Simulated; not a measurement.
System: InSe, space group R3m (No. 160), 4 atoms in the primitive cell, relaxed with r2SCAN+rVV10; a = 4.021 Å, c = 25.232 Å (hexagonal axes). Starting point: r2SCAN, built-in PAW set, no spin polarisation, no spin-orbit coupling, 4×4×4 k mesh, 500 eV cutoff, fixed occupations. Many-body step: G0W0 with empty bands 191, screening cutoff 80 eV and frequency treatment contour deformation.

In r2SCAN the smallest gap over these k points is 0.82 eV, with direct gaps of 0.82 eV at Z, 3.08 eV at F and 3.20 eV at L.

What does G0W0 give?

Over the k points that were corrected, the smallest gap goes from 0.82 eV in r2SCAN (direct at Z) to 1.31 eV in G0W0 (direct at Z), a change of +0.49 eV (+60 %). Counted from the valence top, the lowest empty level moves by +0.49 eV at Z, +0.48 eV at F and +0.38 eV at L; over the 7 points that were corrected the shifts run from +0.38 to +0.62 eV: a spread of 0.24 eV on a mean of 0.48 eV, so one scissor shift doesn't describe this level. Only two empty levels a point were corrected, so a higher one could drop under them. The top filled level also moves against the valence top, by −0.17 eV at (0.25, 0.25, −0.25). The quasiparticle weight (renormalisation factor) lies between 0.76 and 0.80 for the top filled and first empty levels.

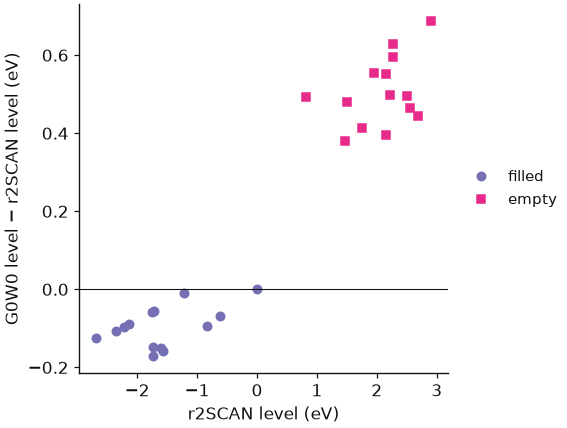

Change of each level from r2SCAN to G0W0 against its r2SCAN energy, both sets counted from their own valence top.

| k point | r2SCAN direct gap (eV) | G0W0 direct gap (eV) |
| --- | --- | --- |
| Z | 0.82 | 1.31 |
| F | 3.08 | 3.72 |
| L | 3.20 | 3.73 |

The k mesh is coarse (spacing up to 0.46 Å⁻¹), so the values aren't converged. The filled d shell of In makes such GW gaps lie low. The GW screening of so narrow a gap isn't settled on this k mesh. Spin-orbit coupling is left out, which matters for In and Se. The PAW data sets were made with another functional. Bands, cutoffs and mesh are finite, so these values aren't at the basis limit.

Time and hardware: the run behind this (4 atoms in its input) took 3.3 min of wall time on 2 threads of Intel Xeon 6975P-C (Granite Rapids), with a peak memory of 1.6 GiB. Command: `dft run input.yaml --threads 2 --pin off --max-ram 3686MiB --backend cpu --events-out ev --progress --plain --runs-dir out`. The host was shared, so the time is rough. The program was a development build.
